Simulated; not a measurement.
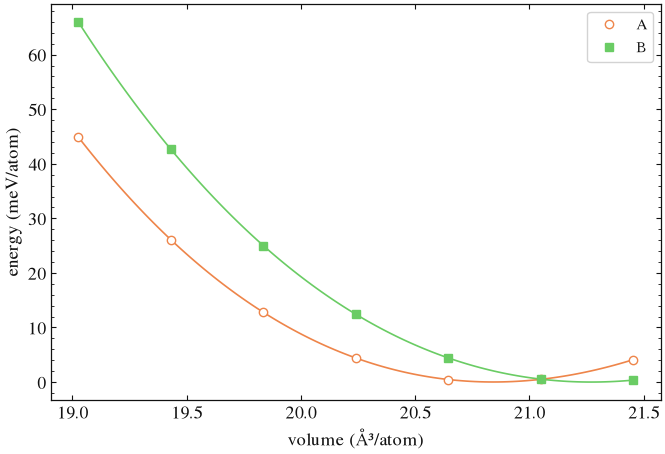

The figure compares two calculations of the energy against volume, each curve from its own zero. The first is for GaP, space group F-43m (No. 216).

The cell holds 2 atoms.

Computed with an electronic-structure code: plane-wave DFT, no spin polarisation; energies at scaled volumes of the given cell, shape and fractions fixed, counted from the fit's minimum, third-order Birch-Murnaghan fit. Level: revPBE.

```csv
setting,value
k mesh,8×8×8
occupations,Fermi–Dirac
smearing width,0.05 eV
potentials,built-in PAW
wave cutoff,420 eV
density cutoff,1680 eV
```

In the second, the level changes from revPBE to BPBE.

> Which of A and B is the second calculation, and what did the change do?

A. The equilibrium volume falls from 21.27 to 20.84 Å³/atom (−2.0 %) and the bulk modulus rises from 72.8 to 76.9 GPa (+5.6 %).

For both, limits of the calculation: the functional was run on potentials made for another functional.

V0 and the bulk modulus come from third-order Birch–Murnaghan fits.

Time and hardware: 16 timed runs behind this (inputs of 2 atoms) took 0.92 to 7.7 s of wall time each (median 1.1 s), on 2 threads of Arm Neoverse V2. Of these: BPBE single point (7 runs), 0.96 to 1.3 s each; revPBE equation of state, 7.7 s. Each time covers all that its run computed. The hosts were shared, and the program was a development build.
